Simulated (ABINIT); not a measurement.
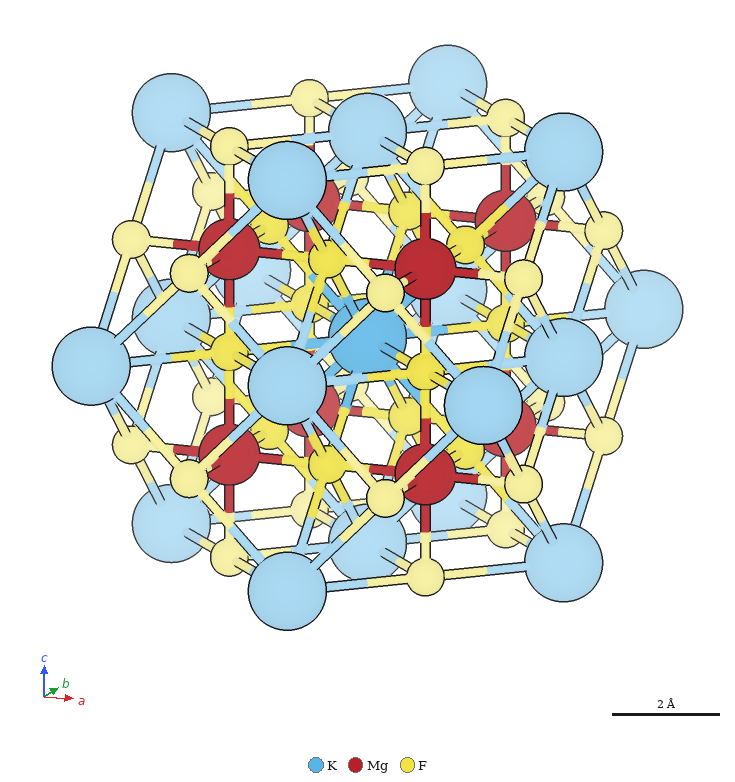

The structure as given in the input (ball-and-stick view of the cell of the calculation, seen slightly off an axis; neighbours outside the cell are drawn fainter). An atom can appear more than once, as a periodic image.

**Effective mass calculation, with input and output: KMgF₃ (part 1 of 3)**

KMgF₃ (Pm-3m, 5 atoms in the cell), computed with Kohn-Sham DFT of a periodic cell, PBE, JTH PAW PBE v2.0, no spin polarisation (ABINIT 10.8.3).

The structure derives from an entry of the Crystallography Open Database.

## What the program printed
```
.Version 10.8.3 of ABINIT
 DATASET    1 : space group Pm -3 m (#221); Bravais cP (primitive cubic)
================================================================================
 Values of the parameters that define the memory need for DATASET  1.
     intxc =       0    ionmov =       0      iscf =      17    lmnmax =      13
     lnmax =       5     mgfft =      30  mpssoang =       3    mqgrid =    3001
     natom =       5  nloc_mem =       2    nspden =       1   nspinor =       1
    nsppol =       1      nsym =      48    n1xccc =       1    ntypat =       3
    occopt =       1   xclevel =       2
       mpw =        1703          nfft =       27000          nkpt =          10
 PAW method is used; the additional fine FFT grid is defined by:
   mgfftf=        45    nfftf =     91125
================================================================================
================================================================================

 DATASET    2 : space group Pm -3 m (#221); Bravais cP (primitive cubic)
================================================================================
 Values of the parameters that define the memory need for DATASET  2.
     intxc =       0    ionmov =       0      iscf =      -2    lmnmax =      13
     lnmax =       5     mgfft =      30  mpssoang =       3    mqgrid =    3001
     natom =       5  nloc_mem =       2    nspden =       1   nspinor =       1
    nsppol =       1      nsym =      48    n1xccc =       1    ntypat =       3
    occopt =       1   xclevel =       2
       mpw =        1743          nfft =       27000          nkpt =           2
 PAW method is used; the additional fine FFT grid is defined by:
   mgfftf=        45    nfftf =     91125
================================================================================
================================================================================

 DATASET    3 : space group Pm -3 m (#221); Bravais cP (primitive cubic)
================================================================================
 Values of the parameters that define the memory need for DATASET  3 (RF).
     intxc =       0      iscf =      -3    lmnmax =      13     lnmax =       5
     mgfft =      30  mpssoang =       3    mqgrid =    3001     natom =       5
  nloc_mem =       2    nspden =       1   nspinor =       1    nsppol =       1
      nsym =      48    n1xccc =       1    ntypat =       3    occopt =       1
   xclevel =       2
      nfft =       27000          nkpt =           2
================================================================================
================================================================================

--------------------------------------------------------------------------------
------------- Echo of variables that govern the present computation ------------
--------------------------------------------------------------------------------
 -outvars: echo values of preprocessed input variables --------
            acell      1.0000000000E+00  1.0000000000E+00  1.0000000000E+00 Bohr
              amu      3.90983000E+01  2.43050000E+01  1.89984032E+01
           diemac      6.00000000E+00
             ecut      1.90000000E+01 Hartree
           getden1          0
           getden2          1
           getden3          1
           getwfk1          0
           getwfk2          0
           getwfk3          2
             iscf1         17
             iscf2         -2
             iscf3         -3
              ixc          11
           jdtset        1    2    3
           kptopt1          1
           kptopt2          0
           kptopt3          0
         kptrlatt        5    0    0      0    5    0      0    0    5
          kptrlen1     3.76612968E+01
          kptrlen2     3.00000000E+01
          kptrlen3     3.00000000E+01
            natom           5
            nband1         20
            nband2         26
            nband3         26
           nbdbuf1          0
           nbdbuf2          2
           nbdbuf3          2
           ndtset           3
            ngfft          30      30      30
          ngfftdg          45      45      45
             nkpt1         10
             nkpt2          2
             nkpt3          2
             nqpt1          0
             nqpt2          0
             nqpt3          1
            nstep1         80
            nstep2        200
            nstep3        200
             nsym          48
           ntypat           3
        optdriver1          0
        optdriver2          0
        optdriver3          1
        pawecutdg      3.80000000E+01 Hartree
         pawxcdev           0
           prtden1          1
           prtden2          1
           prtden3          0
        prtebands           0
           prteig           0
            prtwf1          0
            prtwf2          1
            prtwf3          0
           rfelfd1          0
           rfelfd2          0
           rfelfd3          2
            rprim      7.5322593601E+00  0.0000000000E+00  0.0000000000E+00
                       0.0000000000E+00  7.5322593601E+00  0.0000000000E+00
                       0.0000000000E+00  0.0000000000E+00  7.5322593601E+00
           shiftk1     0.00000000E+00  0.00000000E+00  0.00000000E+00
           shiftk2     5.00000000E-01  5.00000000E-01  5.00000000E-01
           shiftk3     5.00000000E-01  5.00000000E-01  5.00000000E-01
          spgroup         221
           tolvrs1     1.00000000E-11
           tolvrs2     0.00000000E+00
           tolvrs3     0.00000000E+00
           tolwfr1     0.00000000E+00
           tolwfr2     1.00000000E-20
           tolwfr3     1.00000000E-20
            typat      1  2  3  3  3
           useylm           1
           xangst      1.9929499986E+00  1.9929499986E+00  1.9929499986E+00
                       0.0000000000E+00  0.0000000000E+00  0.0000000000E+00
                       0.0000000000E+00  0.0000000000E+00  1.9929499986E+00
                       0.0000000000E+00  1.9929499986E+00  0.0000000000E+00
                       1.9929499986E+00  0.0000000000E+00  0.0000000000E+00
            xcart      3.7661296800E+00  3.7661296800E+00  3.7661296800E+00
                       0.0000000000E+00  0.0000000000E+00  0.0000000000E+00
                       0.0000000000E+00  0.0000000000E+00  3.7661296800E+00
                       0.0000000000E+00  3.7661296800E+00  0.0000000000E+00
                       3.7661296800E+00  0.0000000000E+00  0.0000000000E+00
             xred      5.0000000000E-01  5.0000000000E-01  5.0000000000E-01
                       0.0000000000E+00  0.0000000000E+00  0.0000000000E+00
                       0.0000000000E+00  0.0000000000E+00  5.0000000000E-01
                       0.0000000000E+00  5.0000000000E-01  0.0000000000E+00
                       5.0000000000E-01  0.0000000000E+00  0.0000000000E+00
            znucl       19.00000   12.00000    9.00000

================================================================================

 chkinp: Checking input parameters for consistency, jdtset=   1.

 chkinp: Checking input parameters for consistency, jdtset=   2.

 chkinp: Checking input parameters for consistency, jdtset=   3.

================================================================================
== DATASET  1 ==================================================================

--- !DatasetInfo
iteration_state: {dtset: 1, }
dimensions: {natom: 5, nkpt: 10, mband: 20, nsppol: 1, nspinor: 1, nspden: 1, mpw: 1703, }
cutoff_energies: {ecut:  19.0, pawecutdg:  38.0, }
electrons: {nelect:   4.00000000E+01, charge:   0.00000000E+00, occopt:   1.00000000E+00, tsmear:   1.00000000E-02, }
meta: {optdriver: 0, ionmov: 0, optcell: 0, iscf: 17, paral_kgb: 0, }
...

 Exchange-correlation functional for the present dataset will be:
  GGA: Perdew-Burke-Ernzerhof functional - ixc=11
  J.P.Perdew, K.Burke, M.Ernzerhof, PRL 77, 3865 (1996)

 Real(R)+Recip(G) space primitive vectors, cartesian coordinates (Bohr,Bohr^-1):
 R(1)=  7.5322594  0.0000000  0.0000000  G(1)=  0.1327623  0.0000000  0.0000000
 R(2)=  0.0000000  7.5322594  0.0000000  G(2)=  0.0000000  0.1327623  0.0000000
 R(3)=  0.0000000  0.0000000  7.5322594  G(3)=  0.0000000  0.0000000  0.1327623
 Unit cell volume ucvol=  4.2734222E+02 bohr^3
 Angles (23,13,12)=  9.00000000E+01  9.00000000E+01  9.00000000E+01 degrees

 Coarse grid specifications (used for wave-functions):

 getcut: wavevector=  0.0000  0.0000  0.0000  ngfft=  30  30  30
         ecut(hartree)=     19.000   => boxcut(ratio)=   2.02980

 Fine grid specifications (used for densities):

 getcut: wavevector=  0.0000  0.0000  0.0000  ngfft=  45  45  45
         ecut(hartree)=     38.000   => boxcut(ratio)=   2.10509

--- Pseudopotential description ------------------------------------------------
- pspini: atom type   1  psp file is ./K.GGA_PBE-JTH.xml
 Pseudopotential format is: paw10
 basis_size (lnmax)=  5 (lmn_size= 13), orbitals=   0   0   1   1   2
 Spheres core radius: rc_sph= 2.10865939
 Shapefunction is SIN type: shapef(r)=[sin(pi*r/rshp)/(pi*r/rshp)]**2
 Radius for shape functions =  2.00653367
 Compensation charge density is not taken into account in XC energy/potential

- pspini: atom type   2  psp file is ./Mg.GGA_PBE-JTH.xml
 Pseudopotential format is: paw10
 basis_size (lnmax)=  4 (lmn_size=  8), orbitals=   0   0   1   1
 Spheres core radius: rc_sph= 1.90157919
 Shapefunction is SIN type: shapef(r)=[sin(pi*r/rshp)/(pi*r/rshp)]**2
 Radius for shape functions =  1.70710089
 Compensation charge density is not taken into account in XC energy/potential

- pspini: atom type   3  psp file is ./F.GGA_PBE-JTH.xml
 Pseudopotential format is: paw10
 basis_size (lnmax)=  4 (lmn_size=  8), orbitals=   0   0   1   1
 Spheres core radius: rc_sph= 1.40288605
 Shapefunction is SIN type: shapef(r)=[sin(pi*r/rshp)/(pi*r/rshp)]**2
 Radius for shape functions =  1.20455331
 Compensation charge density is not taken into account in XC energy/potential

   1.66126830E+03                                ecore*ucvol(ha*bohr**3)
--------------------------------------------------------------------------------

================================================================================

--- !BeginCycle
iteration_state: {dtset: 1, }
solver: {iscf: 17, nstep: 80, nline: 4, wfoptalg: 10, }
tolerances: {tolvrs: 1.00E-11, }
...

     iter   Etot(hartree)      deltaE(h)  residm     nres2
 ETOT  1  -161.35909828810    -1.614E+02 5.873E+00 5.248E+00
 ETOT  2  -165.72056877819    -4.361E+00 3.175E-03 3.006E+01
 ETOT  3  -165.66195512005     5.861E-02 2.040E-04 1.227E+01
 ETOT  4  -165.62859174823     3.336E-02 1.518E-04 3.874E+00
 ETOT  5  -165.61271526237     1.588E-02 3.776E-04 1.750E-01
 ETOT  6  -165.61338645320    -6.712E-04 4.553E-05 1.489E-01
 ETOT  7  -165.61304326905     3.432E-04 4.794E-06 2.560E-02
 ETOT  8  -165.61295470911     8.856E-05 1.121E-06 4.659E-04
 ETOT  9  -165.61295468903     2.008E-08 2.066E-08 1.751E-04
 ETOT 10  -165.61295408318     6.058E-07 2.030E-08 1.808E-06
 ETOT 11  -165.61295409222    -9.036E-09 2.282E-10 1.083E-06
 ETOT 12  -165.61295408660     5.622E-09 1.175E-10 1.361E-07
 ETOT 13  -165.61295408627     3.255E-10 9.426E-12 2.154E-08
 ETOT 14  -165.61295408613     1.408E-10 1.008E-11 1.734E-09
 ETOT 15  -165.61295408614    -1.000E-11 9.147E-13 7.078E-10
 ETOT 16  -165.61295408614     3.894E-12 3.913E-13 1.073E-11
 ETOT 17  -165.61295408614    -1.165E-12 1.279E-14 1.883E-12

 At SCF step   17       nres2   =  1.88E-12 < tolvrs=  1.00E-11 =>converged.

 Cartesian components of stress tensor (hartree/bohr^3)
  sigma(1 1)= -8.08856336E-05  sigma(3 2)=  0.00000000E+00
  sigma(2 2)= -8.08856336E-05  sigma(3 1)=  0.00000000E+00
  sigma(3 3)= -8.08856336E-05  sigma(2 1)=  0.00000000E+00

--- !ResultsGS
iteration_state: {dtset: 1, }
comment   : Summary of ground state results
lattice_vectors:
- [  7.5322594,   0.0000000,   0.0000000, ]
- [  0.0000000,   7.5322594,   0.0000000, ]
- [  0.0000000,   0.0000000,   7.5322594, ]
lattice_lengths: [   7.53226,    7.53226,    7.53226, ]
lattice_angles: [ 90.000,  90.000,  90.000, ] # degrees, (23, 13, 12)
lattice_volume:   4.2734222E+02
convergence: {deltae: -1.165E-12, res2:  1.883E-12, residm:  1.279E-14, diffor: null, }
etotal    :  -1.65612954E+02
entropy   :   0.00000000E+00
fermie    :   1.55153255E-02
cartesian_stress_tensor: # hartree/bohr^3
- [ -8.08856336E-05,   0.00000000E+00,   0.00000000E+00, ]
- [  0.00000000E+00,  -8.08856336E-05,   0.00000000E+00, ]
- [  0.00000000E+00,   0.00000000E+00,  -8.08856336E-05, ]
pressure_GPa:   2.3797E+00
xred      :
- [  5.0000E-01,   5.0000E-01,   5.0000E-01,  K]
- [  0.0000E+00,   0.0000E+00,   0.0000E+00, Mg]
- [  0.0000E+00,   0.0000E+00,   5.0000E-01,  F]
- [  0.0000E+00,   5.0000E-01,   0.0000E+00,  F]
- [  5.0000E-01,   0.0000E+00,   0.0000E+00,  F]
cartesian_forces: # hartree/bohr
- [ -0.00000000E+00,  -0.00000000E+00,  -0.00000000E+00, ]
- [ -0.00000000E+00,  -0.00000000E+00,  -0.00000000E+00, ]
- [ -0.00000000E+00,  -0.00000000E+00,  -0.00000000E+00, ]
- [ -0.00000000E+00,  -0.00000000E+00,  -0.00000000E+00, ]
- [ -0.00000000E+00,  -0.00000000E+00,  -0.00000000E+00, ]
force_length_stats: {min:   0.00000000E+00, max:   0.00000000E+00, mean:   0.00000000E+00, }
...

 Integrated electronic density in atomic spheres:
 ------------------------------------------------
 Atom  Sphere_radius  Integrated_density
    1        2.10866          7.15434222
    2        1.90158          8.27326443
    3        1.40289          5.66965772
    4        1.40289          5.66965772
    5        1.40289          5.66965772

================================================================================

 ----iterations are completed or convergence reached----

 Mean square residual over all n,k,spin=   14.457E-16; max=  12.794E-15
 reduced coordinates (array xred) for    5 atoms
       0.500000000000      0.500000000000      0.500000000000
       0.000000000000      0.000000000000      0.000000000000
       0.000000000000      0.000000000000      0.500000000000
       0.000000000000      0.500000000000      0.000000000000
       0.500000000000      0.000000000000      0.000000000000
 rms dE/dt=  0.0000E+00; max dE/dt=  0.0000E+00; dE/dt below (all hartree)
    1       0.000000000000      0.000000000000      0.000000000000
    2       0.000000000000      0.000000000000      0.000000000000
    3       0.000000000000      0.000000000000      0.000000000000
    4       0.000000000000      0.000000000000      0.000000000000
    5       0.000000000000      0.000000000000      0.000000000000

 cartesian coordinates (angstrom) at end:
    1      1.99294999863583     1.99294999863583     1.99294999863583
    2      0.00000000000000     0.00000000000000     0.00000000000000
    3      0.00000000000000     0.00000000000000     1.99294999863583
    4      0.00000000000000     1.99294999863583     0.00000000000000
    5      1.99294999863583     0.00000000000000     0.00000000000000

 cartesian forces (hartree/bohr) at end:
    1     -0.00000000000000    -0.00000000000000    -0.00000000000000
    2     -0.00000000000000    -0.00000000000000    -0.00000000000000
    3     -0.00000000000000    -0.00000000000000    -0.00000000000000
    4     -0.00000000000000    -0.00000000000000    -0.00000000000000
    5     -0.00000000000000    -0.00000000000000    -0.00000000000000
 frms,max,avg= 0.0000000E+00 0.0000000E+00   0.000E+00  0.000E+00  0.000E+00 h/b

 cartesian forces (eV/Angstrom) at end:
    1     -0.00000000000000    -0.00000000000000    -0.00000000000000
    2     -0.00000000000000    -0.00000000000000    -0.00000000000000
    3     -0.00000000000000    -0.00000000000000    -0.00000000000000
    4     -0.00000000000000    -0.00000000000000    -0.00000000000000
    5     -0.00000000000000    -0.00000000000000    -0.00000000000000
 frms,max,avg= 0.0000000E+00 0.0000000E+00   0.000E+00  0.000E+00  0.000E+00 e/A
 length scales=  1.000000000000  1.000000000000  1.000000000000 bohr
              =  0.529177210544  0.529177210544  0.529177210544 angstroms
 Fermi (or HOMO) energy (hartree) =   0.01552   Average Vxc (hartree)=  -0.35021
 Eigenvalues (hartree) for nkpt=  10  k points:
 kpt#   1, nband= 20, wtk=  0.00800, kpt=  0.0000  0.0000  0.0000 (reduced coord)
  -2.58118   -1.35973   -1.35973   -1.35973   -0.92440   -0.72150   -0.69774   -0.69774
  -0.31774   -0.31774   -0.31774   -0.07031   -0.07031   -0.07031   -0.00518   -0.00518
  -0.00518    0.00608    0.00608    0.00608
 prteigrs : prtvol=0 or 1, do not print more k-points.

--- !EnergyTerms
iteration_state     : {dtset: 1, }
comment             : Components of total free energy in Hartree
kinetic             :  4.09352492987300E+01
hartree             :  4.36710852736943E+01
xc                  : -1.55291436508976E+01
Ewald energy        : -1.00018335343622E+02
psp_core            :  3.88744251671122E+00
local_psp           : -1.35351598616620E+02
PAW spherical_terms : -3.20765321142454E+00
total_energy        : -1.65612953733428E+02
total_energy_eV     : -4.50655805137810E+03
...

--- !EnergyTermsDC
iteration_state     : {dtset: 1, }
comment             : '"Double-counting" decomposition of free energy'
band_energy         : -2.18380364655181E+01
Ewald energy        : -1.00018335343622E+02
psp_core            :  3.88744251671122E+00
xc_dc               : -3.90553729371698E+01
PAW spherical_terms : -8.58865185654144E+00
total_energy_dc     : -1.65612954086140E+02
total_energy_dc_eV  : -4.50655806097588E+03
...
```

Time and hardware: the ABINIT run behind this (5 atoms in its input) took 40 s of wall time on one thread of Arm Neoverse V1. Command: `abinit run.abi > log 2>&1`. The host was shared with other jobs, which can slow a run.
